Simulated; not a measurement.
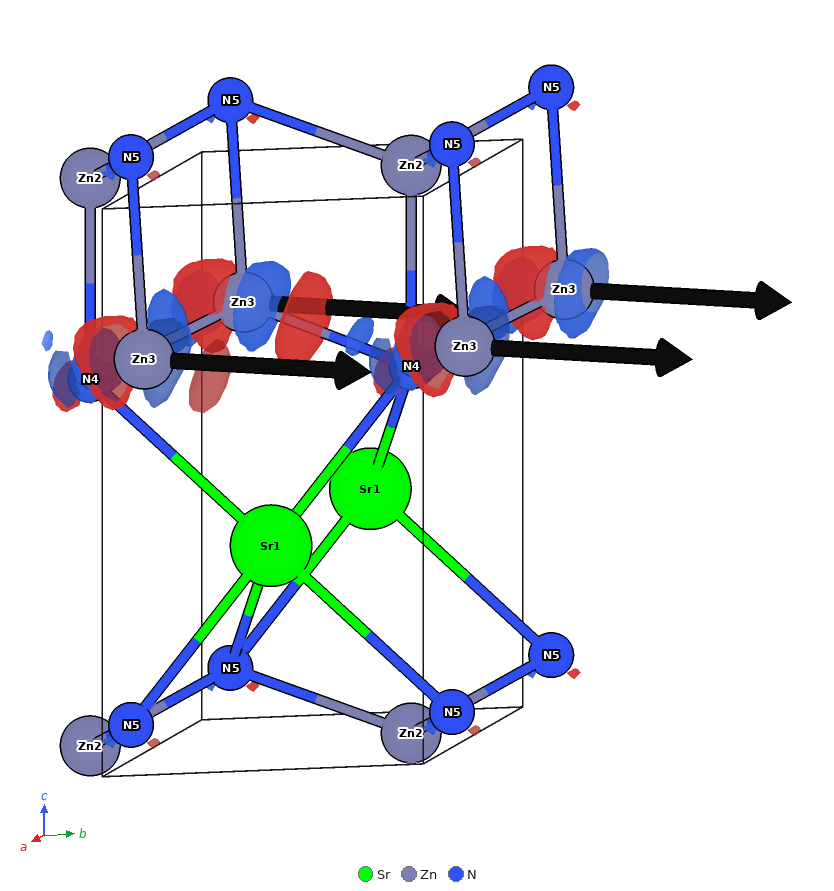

SrZn2N2. Zn3 was moved by 0.15 Å along [1 2 0] in the axes of the cell drawn (arrow, not to scale). Change of the density less the rigid motion of the neutral atom's own density: blue surfaces at +0.015 and red ones at −0.015 e/Å³, in the cell of the calculation (origin moved) seen slightly off an axis.

Space group P-3m1. The cell comes from a database of computed structures, not from a measurement.

The calculation used DFT PBE, scalar-relativistic, plane waves, PAW.

The plotted fields are those of the smooth pseudo-waves, so they aren't physical inside the PAW spheres.

Q: Describe the electronic response.

A: About 0.06 e is rearranged in the cell. Outside the cores the largest gain lies at the edge of the masked core of Zn, and the largest loss lies there too, on other sides.

Q: What restoring force does the calculation give for this move?

A: The force on it changes by 1.04 eV/Å along the move, against it: a stiffness of about 6.9 eV/Å² for this sublattice shift.

Run times: 15 s (moved atom) and 13 s (base cell), on 2 threads of AMD EPYC 9R45 96-Core Processor (Zen 5), with other jobs on the host.
